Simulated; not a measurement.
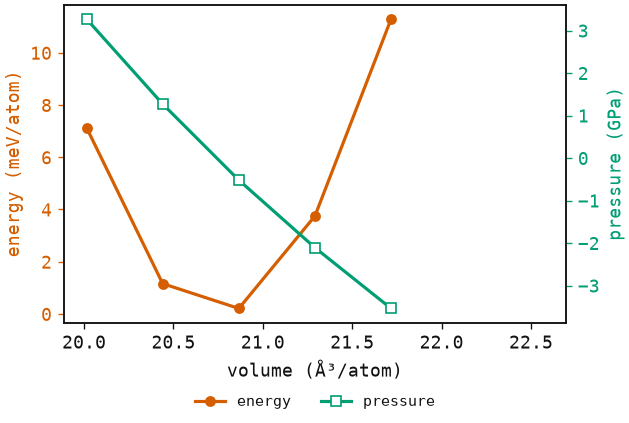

The plot gives the computed energy and pressure against volume for SiGe, space group P6_3mc (No. 186).

Cell as given: a = 3.904 Å, b = 3.904 Å, c = 6.451 Å, α = 90.00°, β = 90.00°, γ = 120.00°; 4 atoms.

Computed with an electronic-structure code: plane-wave DFT, no spin polarisation; energies at scaled volumes of the given cell, shape and fractions fixed, counted from the fit's minimum, third-order Birch-Murnaghan fit. Level: LDA.

k mesh 8×8×4; occupations Fermi–Dirac; smearing width 0.05 eV; potentials built-in PAW; wave cutoff 420 eV; density cutoff 1680 eV.

The points at volume 22.14 Å³/atom and 22.57 Å³/atom are left out of the plot. What values does the calculation give there?

| volume (Å³/atom) | energy (meV/atom) | pressure (GPa) |
| --- | --- | --- |
| 22.14 | 22.40 | −4.80 |
| 22.57 | 36.70 | −5.93 |

Caveats: the atomic fractions, and in a volume scan the shape, are frozen while scaling, which makes layered, chain and framework solids too stiff.

Cost: a run of the LDA equation of state behind this (4 atoms in its input) took 34 s (wall time) on 2 threads of Arm Neoverse N1. The host was shared, so the time is rough. The program was a development build.
